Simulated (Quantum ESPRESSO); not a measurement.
System: zincblende GaN, space group F-43m (No. 216), 2 atoms in the primitive cell. The cell is scaled uniformly. Quantum ESPRESSO 7.5; PBE, SSSP 1.3 efficiency PBE, no spin polarisation, no spin-orbit coupling, 10×10×10 k mesh, 952 eV cutoff, Fermi-Dirac smearing of 0.05 eV.

At a = 4.537 Å the lowest conduction levels at the points plotted lie 1.62 eV (Γ), 3.35 eV (X) and 4.52 eV (L) above the valence top at Γ.

Q: How does each level move from a = 4.477 Å to a = 4.595 Å?

A: Γ falls by 0.51 eV, X stays within 0.02 eV and L falls by 0.53 eV. Straight lines against ln V have slopes of −6.5 eV at Γ, −0.3 eV at X and −6.8 eV at L. The lowest is the one at Γ, over the whole range, so among these points the gap stays direct.

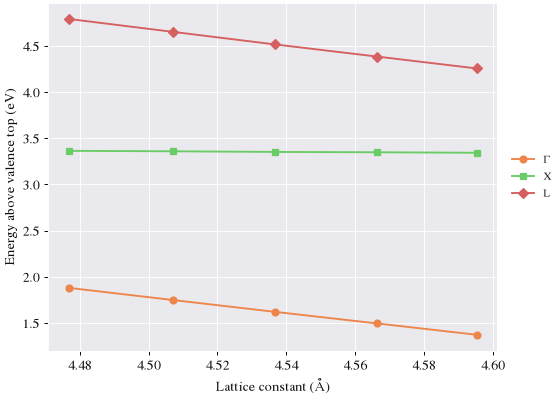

Lowest conduction level at each named k point, counted from the valence-band top at Γ.

| cell | Γ (eV) | X (eV) | L (eV) | pressure (GPa) |
| --- | --- | --- | --- | --- |
| a = 4.477 Å | 1.88 | 3.36 | 4.79 | 8.6 |
| a = 4.507 Å | 1.75 | 3.36 | 4.65 | 4.5 |
| a = 4.537 Å | 1.62 | 3.35 | 4.52 | 0.9 |
| a = 4.566 Å | 1.49 | 3.35 | 4.38 | −2.4 |
| a = 4.595 Å | 1.37 | 3.34 | 4.26 | −5.4 |

LDA, GGA and most meta-GGA functionals understate gaps. The usual form of GaN is wurtzite.

Time and hardware: 5 timed runs behind this (PBE single point; inputs of 2 atoms) took 34 to 67 s of wall time each (median 58 s), on one thread of Arm Neoverse V2. The hosts were shared with other jobs.
